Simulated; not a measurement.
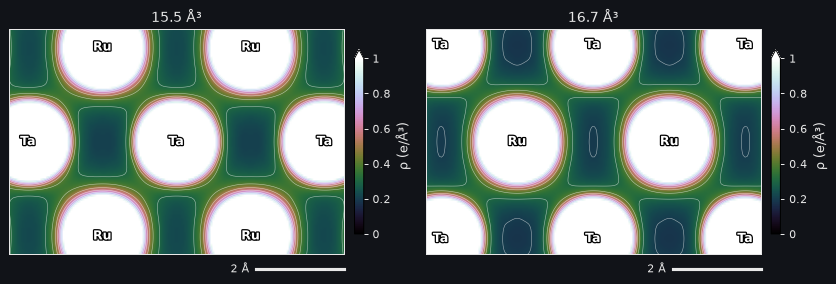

TaRu. The valence charge density (pseudo) of cells scaled evenly to different volumes (given per atom above each panel), on the (11̄0) plane of each (indices in the axes of the cell below), at one length scale and on one colour scale.

Computed without spin polarisation.

Level of theory: DFT, PBE, PAW with the program's default frozen-core files, scalar-relativistic.

Core electrons are frozen (PAW), and the valence fields are smoothed inside the atomic spheres.

The largest cell:

```cif
data_structure
_symmetry_space_group_name_H-M 'P 1'
_symmetry_Int_Tables_number 1
_cell_length_a 3.1129
_cell_length_b 3.1129
_cell_length_c 3.4555
_cell_angle_alpha 90.000
_cell_angle_beta 90.000
_cell_angle_gamma 90.000
_cell_volume 33.48
loop_
_atom_site_label
_atom_site_type_symbol
_atom_site_fract_x
_atom_site_fract_y
_atom_site_fract_z
_atom_site_occupancy
Ta1 Ta 0.50000 0.50000 0.50000 1
Ru1 Ru 0.00000 0.00000 0.00000 1
```

| volume (Å³/atom) | Ta–Ru contact in the plane (Å) | ρ at its midpoint (e/Å³) | pressure (GPa) | 
| --- | --- | --- | --- |
| 15.48 | 2.726 | 0.371 | 9.0 | 
| 15.79 | 2.744 | ? | ? | 
| 16.74 | 2.798 | 0.333 | −10.4 | 

> Estimate the missing row, and compare with the calculation.

Over the known rows ln ρ falls by 1.50 per Å of Ta–Ru distance (the line through the two), which gives 0.361 e/Å³ at 2.744 Å; the calculation gives 0.361 e/Å³. For the pressure, a straight line in volume between the neighbouring rows gives 4.2 GPa; the calculation gives 3.4, lower because pressure rises ever faster on compression.

Cost: 3 timed runs behind this (inputs of 2 atoms) took 7.3 to 27 s of wall time each, on one thread of Arm Neoverse V1. Launch command: `dft run input.yaml --threads 1 --pin off --max-ram 2048MiB --backend cpu --events-out ev --progress --plain --runs-dir out`. The hosts were shared with other jobs. The program was a development build.
